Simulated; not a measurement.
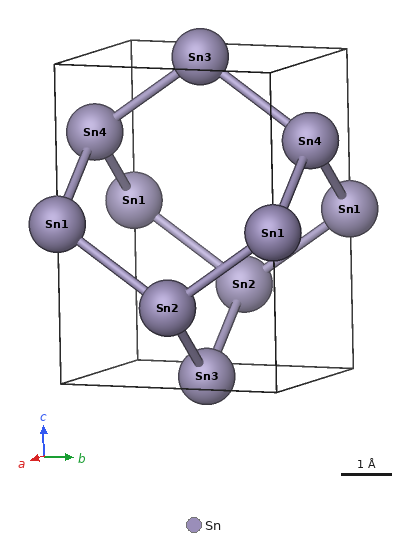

Fig. 1: The starting structure (ball-and-stick view of the cell of the calculation, seen slightly off an axis; atoms are numbered from 1 in the order of the input). An atom can appear more than once, as a periodic image. Near neighbours in the periodic cell (some may lie outside the picture): Sn has 4 Sn at 2.79 to 2.88 Å.

**Run report: Sn, geometry relaxation**

The run: geometry relaxation of Sn (C2/m, 4 atoms in the cell). Method and program: DFT PBEsol, scalar-relativistic, plane waves, PAW, no spin polarisation.

The structure derives from a Materials Project entry. It belongs to a series of runs on one base structure; here: shear of c along a, cell held, atoms relaxed: +6.0 %. Figures and captions count atoms from 1; the log counts them from 0 in places.

### Input file
```yaml
crystal:
  lattice:
    - [3.2703517032, 3.2703517032, 0.0]
    - [-3.2703517032, 3.2703517032, 0.0]
    - [0.2774985439, 0.2774985439, 6.5407034065]
  atoms:
    - { symbol: Sn, position: [0.004894187, 0.0, 0.4997979464] }
    - { symbol: Sn, position: [-0.004894187, 0.5, 0.2502020536] }
    - { symbol: Sn, position: [0.504894187, 0.5, -0.0002020536] }
    - { symbol: Sn, position: [0.495105813, 0.0, 0.7502020536] }
basis:
  ecutwfc: 420
kpoints:
  mp_grid: { grid: [12, 12, 8] }
hamiltonian:
  xc: pbesol
scf:
  occupations: { method: gaussian, width: 0.1 }
output:
  forces: true
  stress: true
  eigenvalues: true
  write_density: true
  write_potential: true
  elf: true
  volumetric_format: npy
relax:
  adjacent_minimum: "off"
  f_tol: 0.008
  max_steps: 40
```

Run on 1 thread of AMD EPYC (Zen 3), 32 GiB of memory available, shared host.

Launch command:
```bash
dft run input.yaml --threads 1 --pin off --max-ram 2560MiB --backend cpu --events-out ev --progress --plain --runs-dir out
```

### Log
```
Warning: output.stress: scf.convergence.dr2_threshold = 6.4e-8 eV (the default of a walk held to its f_tol) is looser than the 4e-10 eV advised for a printed stress (1e-10 eV for each atom of the cell: 4). What an SCF threshold leaves in a stress goes as its square root, and in the free energy as the threshold itself, and one threshold admits the most on a small cell: of the crystals measured, under no hybrid functional and no lock of the moments, on runs that ended without the residual-converged pass, on stresses that held no estimate of that error, the worst erred by over 100 MPa in a component at 1e-7 eV an atom and by under 5 at 1e-10. Every solve of this run answers to scf.convergence.dr2_threshold, and the tensor of one is reported: a single SCF on the reported geometry and on this run's grids (its basis.xc_grid and basis.ecutrho_ratio typed), with scf.convergence.dr2_threshold at 4e-10 eV or tighter, prints it and tightens no other solve. Else set scf.convergence.dr2_threshold to 4e-10 eV or tighter. The threshold is an SCF's pass mark: one that does not reach it within its budget of iterations ends unconverged, or closes short of it on a stop that the run arms, and scf.convergence.dr2_threshold's page says what that costs each kind of run
Engine: dft, x86_64-unknown-linux-gnu
Pseudopotentials: kind: paw
Pseudopotential: Sn, paw, valence charge 14, recommended cutoff 420 eV (normal), Sn.paw
Functional definition: PBEsol
  exchange = pbesol_x
  correlation = pbesol_c
Crystal: 4 atoms, lattice volume = 139.908 Å³
Basis set: ecut = 420 eV, 2729 PW (Γ), exchange–correlation on 64×64×90 points (8 copies of the dense FFT grid, shifted against one another)
Bands: 34, of which v1, the nominal top of the filled ones, is band 28 counted from 1 (27 counted from 0)
Symmetry: 8 space group operations
Space group: C2/m (ITA 12), of the structure as read, at distance tolerance 5.2e-5 Å
k-points: 350 of 1152
Non-local potential: Sn, projectors of the file, l = 0: 2, l = 1: 2, l = 2: 2, l = 3: 2
PAW form: soft (Blöchl's): semilocal exchange-correlation on the pseudo side does not see the compensation charge
PAW frozen core: Sn, regenerated for the run's functional, and the local potential with it (the file was generated under x = pbe(κ = 0.804, μ = 0.2195149727645171), c = pbe(β = 0.06672455060314922))
PAW one-centre angular grid: Sn, 590 points (default); XC on 64 Gauss nodes
Initial density: superposition of atomic densities (neutral atoms: chi_scale 0, normalization atom), corrected by the library's trained network
Initial wavefunctions: pseudopotential atomic-orbital guess
Functional: x = pbesol(κ = 0.804, μ = 0.12345679012345678), c = pbesol(β = 0.046)
SCF iter   1: F=—  HF=-23798.973334 eV  |F-HF|=—  |Δ(HF+E_count)|=         —  Δρ=2.71e-3  dr2=1.05e-2  ethr=1.77e-3  ⟨swp⟩=6.5  Hψ=53790  notcnv=0
preconditioner: auto → Kerker (q_TF=auto, 2.342 Å⁻¹)  [metal: Δε(μ)=0.059 eV  Ē_g=19.271 eV  σ=0.100 eV  W_gap=0.31  n_scr=30 (ndim 8)  ℏωp=23.5 eV  f_vac=0.101  D(μ)=0.29/eV (n_scr^D=0)]
SCF iter   2: F=—  HF=-23798.969759 eV  |F-HF|=—  |Δ(HF+E_count)|=   3.58e-3  Δρ=1.31e-3  dr2=3.77e-3  ethr=1.87e-5  ⟨swp⟩=3.0  Hψ=24764  notcnv=0
SCF iter   3: F=—  HF=-23798.969476 eV  |F-HF|=—  |Δ(HF+E_count)|=   2.83e-4  Δρ=4.55e-4  dr2=8.50e-4  ethr=6.73e-6  ⟨swp⟩=2.9  Hψ=21670  notcnv=0
SCF iter   4: F=—  HF=-23798.969694 eV  |F-HF|=—  |Δ(HF+E_count)|=   2.18e-4  Δρ=1.37e-4  dr2=6.64e-5  ethr=1.52e-6  ⟨swp⟩=2.0  Hψ=14137  notcnv=0
SCF iter   5: F=—  HF=-23798.969747 eV  |F-HF|=—  |Δ(HF+E_count)|=   5.35e-5  Δρ=4.65e-5  dr2=3.21e-6  ethr=1.18e-7  ⟨swp⟩=2.1  Hψ=14552  notcnv=0
SCF iter   6: F=-23798.969750 eV  HF=-23798.969750 eV  |F-HF|=1.38e-7  |Δ(HF+E_count)|=   2.89e-6  Δρ=1.39e-5  dr2=2.66e-7  ethr=2.86e-9  ⟨swp⟩=14.9  Hψ=108980  notcnv=0
SCF 1 converged in 6 iterations: F = -23798.969750 eV  dr2 = 2.66e-7
  greatest PAW one-centre occupation: 0.991 electrons in one spin orbital (limit 2), on the Sn atom at site 3 (counted from 0), in its partial waves of l = 2
relax step   1: F+E_penalty+E_count = -23798.96975002 eV  Δ(F+E_penalty+E_count) = +0.000e0 eV  max|allowed force component| = 1.168e-1 eV/Å  Δτ_max = 0.0000 Å  (6 SCF iters, dr2 threshold 1.60e-6 eV, accepted)
Initial density: handed on by an earlier stage of this run
Initial wavefunctions: those handed on with the density
iter 1 solved again at ethr=1.84e-6 eV; its pass at ethr=3.10e-3 eV (dr2=1.03e-3 eV) is discarded
SCF iter   1: F=—  HF=-23798.965982 eV  |F-HF|=—  |Δ(HF+E_count)|=         —  Δρ=1.29e-3  dr2=1.04e-3  ethr=1.84e-6  ⟨swp⟩=3.0  Hψ=41693  notcnv=0  defer=566
preconditioner: auto → Kerker (q_TF=auto, 2.342 Å⁻¹)  [metal: Δε(μ)=0.030 eV  Ē_g=19.335 eV  σ=0.100 eV  W_gap=0.17  n_scr=30 (ndim 8)  ℏωp=23.5 eV  f_vac=0.086  D(μ)=0.32/eV (n_scr^D=0)]
SCF iter   2: F=—  HF=-23798.965809 eV  |F-HF|=—  |Δ(HF+E_count)|=   1.73e-4  Δρ=7.18e-4  dr2=4.30e-4  ethr=1.84e-6  ⟨swp⟩=1.0  Hψ=11333  notcnv=0  defer=566
SCF iter   3: F=—  HF=-23798.965741 eV  |F-HF|=—  |Δ(HF+E_count)|=   6.81e-5  Δρ=1.08e-4  dr2=3.03e-5  ethr=7.67e-7  ⟨swp⟩=1.0  Hψ=11335  notcnv=0  defer=566
SCF iter   4: F=—  HF=-23798.965744 eV  |F-HF|=—  |Δ(HF+E_count)|=   2.74e-6  Δρ=4.52e-5  dr2=4.54e-6  ethr=5.41e-8  ⟨swp⟩=2.0  Hψ=13957  notcnv=0  defer=566
SCF iter   5: F=-23798.965746 eV  HF=-23798.965746 eV  |F-HF|=2.20e-7  |Δ(HF+E_count)|=   1.81e-6  Δρ=1.37e-5  dr2=5.81e-7  ethr=1.52e-9  ⟨swp⟩=16.3  Hψ=97773  notcnv=0
SCF 2 converged in 5 iterations: F = -23798.965746 eV  dr2 = 5.81e-7
relax step   2: F+E_penalty+E_count = -23798.96574610 eV  Δ(F+E_penalty+E_count) = +4.004e-3 eV  max|allowed force component| = 1.669e-1 eV/Å  Δτ_max = 0.0276 Å  (5 SCF iters, dr2 threshold 8.52e-7 eV, rejected (line search))
SCF iter   1: F=—  HF=-23798.973605 eV  |F-HF|=—  |Δ(HF+E_count)|=         —  Δρ=7.60e-4  dr2=3.62e-4  ethr=6.54e-6  ⟨swp⟩=3.1  Hψ=33117  notcnv=0  defer=568
preconditioner: auto → Kerker (q_TF=auto, 2.342 Å⁻¹)  [metal: Δε(μ)=0.026 eV  Ē_g=19.341 eV  σ=0.100 eV  W_gap=0.14  n_scr=30 (ndim 8)  ℏωp=23.5 eV  f_vac=0.086  D(μ)=0.29/eV (n_scr^D=0)]
SCF iter   2: F=—  HF=-23798.973543 eV  |F-HF|=—  |Δ(HF+E_count)|=   6.19e-5  Δρ=4.22e-4  dr2=1.48e-4  ethr=6.46e-7  ⟨swp⟩=1.0  Hψ=14700  notcnv=0  defer=568
SCF iter   3: F=—  HF=-23798.973518 eV  |F-HF|=—  |Δ(HF+E_count)|=   2.56e-5  Δρ=6.35e-5  dr2=9.63e-6  ethr=2.65e-7  ⟨swp⟩=1.0  Hψ=11335  notcnv=0  defer=568
SCF iter   4: F=—  HF=-23798.973523 eV  |F-HF|=—  |Δ(HF+E_count)|=   5.10e-6  Δρ=2.69e-5  dr2=1.48e-6  ethr=1.72e-8  ⟨swp⟩=2.1  Hψ=14787  notcnv=0  defer=568
SCF iter   5: F=—  HF=-23798.973523 eV  |F-HF|=—  |Δ(HF+E_count)|=   5.60e-7  Δρ=7.62e-6  dr2=1.85e-7  ethr=2.65e-9  ⟨swp⟩=2.4  Hψ=16494  notcnv=0  defer=568
SCF iter   6: F=-23798.973523 eV  HF=-23798.973523 eV  |F-HF|=9.61e-9  |Δ(HF+E_count)|=   8.56e-8  Δρ=2.38e-6  dr2=1.24e-8  ethr=1.79e-10  ⟨swp⟩=15.6  Hψ=79406  notcnv=0
SCF 3 converged in 6 iterations: F = -23798.973523 eV  dr2 = 1.24e-8
relax step   3: F+E_penalty+E_count = -23798.97352327 eV  Δ(F+E_penalty+E_count) = -3.773e-3 eV  max|allowed force component| = 3.152e-3 eV/Å  Δτ_max = 0.0112 Å  (6 SCF iters, accepted)
```

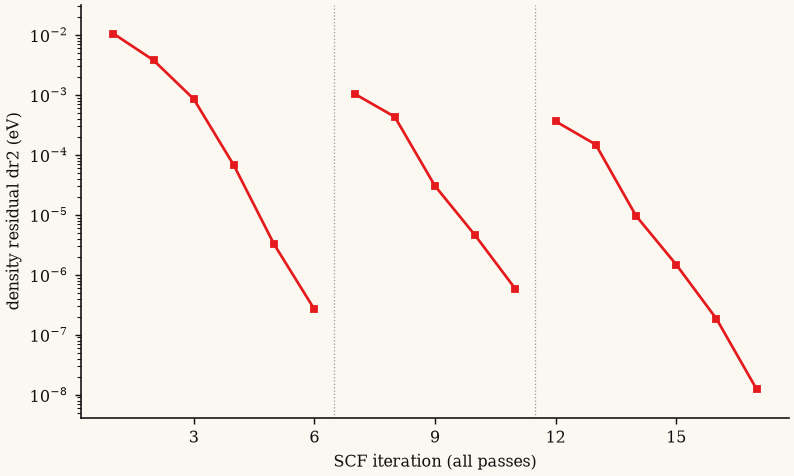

Fig. 2: Convergence of the self-consistent field: density residual dr2 against the SCF iteration. The dotted lines part the SCF passes of the relaxation: geometry steps, rejected trials and re-solves on a re-selected basis. The passes take 6, 5 and 6 iterations.

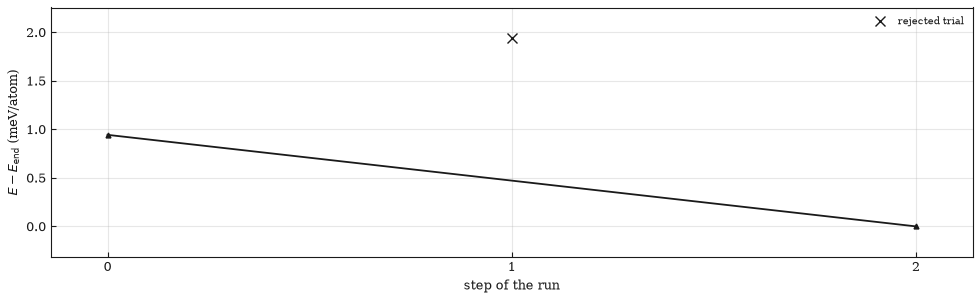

Fig. 3: Progress of the relaxation, step by step (the first geometry is step 0 here and step 1 in the log). The largest moves, 0.011 Å, are those of Sn1, Sn2, Sn3 and Sn4. The cell stays as it was. Among the contacts that change: Sn1–Sn4 2.791 → 2.810 Å. The space group stays C2/m (No. 12). Over 2 geometry steps the energy falls by 0.9 meV per atom. The largest force component goes from 0.12 to 0.0032 eV/Å. The line search rejected the trial step at point 1 (counted from 0) and went back. (Atoms are counted from 1 in the order of the input.)

```
SCF converged after 6 iterations
Free energy (F): -23798.973523 eV
Harris-Foulkes:  -23798.973523 eV  (|F-HF|=9.61e-9)
Internal energy: -23798.972092 eV  (E = F + TS)
E sigma→0 (E₀):  -23798.972808 eV
Entropy (-TS):   -0.001431 eV (-0.358 meV/atom)
Fermi energy:    7.388086 eV
--- Per-component energies (eV) ---
  E_band       = -516.317577
  E_kinetic    = 749.884156
  E_local      = -4664.365869  (includes V_loc(G=0)·N_el)
  E_nonlocal   = -120.921367
  E_hartree    = 2665.970142
  E_xc         = -1514.669817
  E_vxc        = -385.198389  (∫ρ·V_xc dr)
  E_paw        = -16265.704766  (= ΣΔE_a)
  E_vpaw       = -1427.656502  (= ΣTr[D̂ρ^β])
  E_aug_tail   = -0.000002  (compensation charges beyond the density's cutoff)
  E_ewald      = -4650.303928
  E_core_change = 1.139359  (= ΣΔE_core)
  E_smearing   = -0.001431  (= −TS)
  E_closure    = 0.000000  (closes the sum)
  Σ components = -23798.973523   (vs F -23798.973523, Δ=0.00e0)
--- Forces (eV/Å), atoms counted from 1 ---
  atom   1  Sn     0.00036451     0.00036451    -0.00315219
  atom   2  Sn    -0.00036451    -0.00036451     0.00315219
  atom   3  Sn     0.00036451     0.00036451    -0.00315219
  atom   4  Sn    -0.00036451    -0.00036451     0.00315219
  max |Σ_I F_I| component: 1.30e-18 eV/Å
--- Stress (GPa, compression-positive) ---
       -0.063139      -0.102194      -1.148887
       -0.102194      -0.063139      -1.148887
       -1.148887      -1.148887       0.064059
  P = ⅓ Tr σ = -0.0207 GPa (-0.207 kbar)
--- Band table (eV; the first three rows and the last of 350) ---
  k-point 0: bands = ["-14.2468", "-14.2462", "-14.2266", "-14.1991", "-14.1680", "-14.1403", "-14.1398", "-14.1172", "-14.1158", "-13.9897", "-13.9890", "-13.9134", "-13.9129", "-13.8826", "-13.8496", "-13.8428", "-13.8426", "-13.8176", "-13.7788", "-13.7788", "-3.0900", "-0.0663", "-0.0642", "4.9904", "5.0061", "6.4523", "7.2191", "7.4744", "7.7089", "8.1559", "8.1769", "9.3976", "9.5353", "9.7565"]
  k-point 1: bands = ["-14.2452", "-14.2447", "-14.2270", "-14.2013", "-14.1741", "-14.1456", "-14.1374", "-14.1299", "-14.0831", "-14.0185", "-13.9604", "-13.9464", "-13.8886", "-13.8830", "-13.8467", "-13.8452", "-13.8447", "-13.8134", "-13.7813", "-13.7811", "-3.0404", "-0.7443", "0.6797", "5.0448", "5.0602", "5.8720", "7.2434", "7.2449", "7.9999", "8.0334", "8.4143", "9.3578", "9.8260", "9.9258"]
  k-point 2: bands = ["-14.2407", "-14.2405", "-14.2277", "-14.2071", "-14.1842", "-14.1693", "-14.1287", "-14.1087", "-14.0469", "-14.0466", "-13.9813", "-13.9327", "-13.9081", "-13.8575", "-13.8537", "-13.8418", "-13.8382", "-13.8081", "-13.7884", "-13.7878", "-2.8921", "-1.3486", "1.4798", "4.9958", "5.2068", "5.2216", "6.7736", "6.7948", "8.0200", "8.7364", "8.7600", "9.0272", "10.4785", "10.5417"]
  k-point 349: bands = ["-14.2683", "-14.2683", "-14.2550", "-14.2550", "-14.0700", "-14.0700", "-14.0586", "-14.0586", "-14.0184", "-14.0184", "-13.9816", "-13.9816", "-13.9609", "-13.9609", "-13.9487", "-13.9487", "-13.7727", "-13.7727", "-13.7549", "-13.7549", "-0.1146", "-0.1146", "0.0927", "0.0927", "4.3571", "4.3571", "4.4916", "4.4916", "10.2939", "10.2939", "10.8163", "10.8163", "11.2886", "11.2886"]
--- Relaxed structure (3 steps of the walk, 2 accepted, 0 SCFs on fresh bases) ---
  F+E_penalty+E_count = -23798.97352327 eV   max|allowed force component| = 3.152e-3 eV/Å
  atoms:
    - { symbol: Sn, position: [0.007325341025549284, 0.0, 0.49960274336329874] }
    - { symbol: Sn, position: [-0.007325341025549197, 0.5, 0.2503972566367013] }
    - { symbol: Sn, position: [0.5073253410255493, 0.5, -0.0003972566367012894] }
    - { symbol: Sn, position: [0.49267465897445073, 0.0, 0.7503972566367013] }
```

### Trajectory as extended XYZ (Å, eV, eV/Å), 3 frames, from step=1 to step=3
```
4
Lattice="3.2704 3.2704 0.0000 -3.2704 3.2704 0.0000 0.2775 0.2775 6.5407" Properties=species:S:1:pos:R:3:forces:R:3 step=1 energy=-23798.96975
Sn    0.1547    0.1547    3.2690    0.1168   0.1168  -0.0292
Sn   -1.5818    1.6886    1.6365   -0.1168  -0.1168   0.0292
Sn    0.0159    3.2863   -0.0013    0.1168   0.1168  -0.0292
Sn    1.8274    1.8274    4.9068   -0.1168  -0.1168   0.0292
4
Lattice="3.2704 3.2704 0.0000 -3.2704 3.2704 0.0000 0.2775 0.2775 6.5407" Properties=species:S:1:pos:R:3:forces:R:3 step=2 energy=-23798.96575 accepted=F
Sn    0.1741    0.1741    3.2657   -0.1668  -0.1668   0.0219
Sn   -1.6011    1.6692    1.6398    0.1668   0.1668  -0.0219
Sn    0.0353    3.3057   -0.0047   -0.1668  -0.1668   0.0219
Sn    1.8080    1.8080    4.9102    0.1668   0.1668  -0.0219
4
Lattice="3.2704 3.2704 0.0000 -3.2704 3.2704 0.0000 0.2775 0.2775 6.5407" Properties=species:S:1:pos:R:3:forces:R:3 step=3 energy=-23798.97352
Sn    0.1626    0.1626    3.2678    0.0004   0.0004  -0.0032
Sn   -1.5896    1.6807    1.6378   -0.0004  -0.0004   0.0032
Sn    0.0238    3.2942   -0.0026    0.0004   0.0004  -0.0032
Sn    1.8195    1.8195    4.9081   -0.0004  -0.0004   0.0032
```

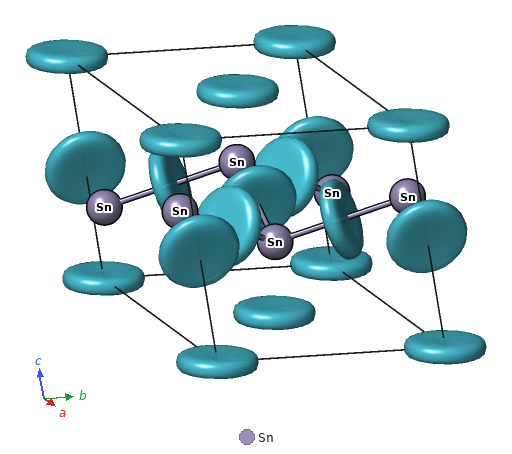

Fig. 4: Isosurface of the ELF at 0.55 (cyan), seen slightly off an axis. Core shells and regions of very low density are left out. Sticks mark near contacts. The outline is the cell set on symmetry axes. The ELF exceeds this value in eight regions between bonded Sn–Sn atoms (shared pairs), counted in one cell of 4 atoms. Profiles from the grid: Sn–Sn (2.81 Å): the ELF peaks at about 0.65 between the atoms. Sn–Sn (2.86 Å): the ELF peaks at about 0.65 between the atoms. In a PAW calculation such maps are meaningful between the atoms, not at the nuclei.

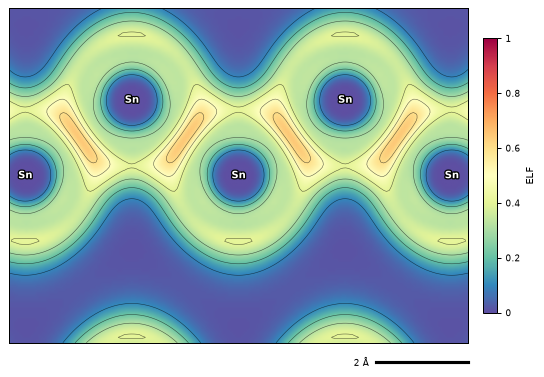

Fig. 5: ELF on the (101̄) plane of the conventional cell. Sn–Sn (2.83 Å): the ELF peaks at about 0.65 between the atoms. Sn–Sn (2.83 Å): the ELF peaks at about 0.65 between the atoms.

### Results in brief

| quantity | value |
| --- | --- |
| outcome | converged |
| space group (tolerance 0.01 Å) | C2/m (12) |
| electrons treated | 56 |
| free energy | −23798.9735 eV |
| Fermi energy | 7.388 eV |
| gap on the k-point mesh | none (metallic) |
| pressure | −0.02 GPa |
| final volume | 139.91 Å³ |
| largest force (length of the vector) at the end | 0.003 eV/Å |
| final cell | a = 4.625 Å, b = 4.625 Å, c = 6.552 Å, α = 90.00°, β = 86.57°, γ = 90.00° |
| wall time | 4.3 min |
| peak memory | 1.3 GiB |

### Remarks

The program warns: the SCF threshold is looser than advised for the printed stress.
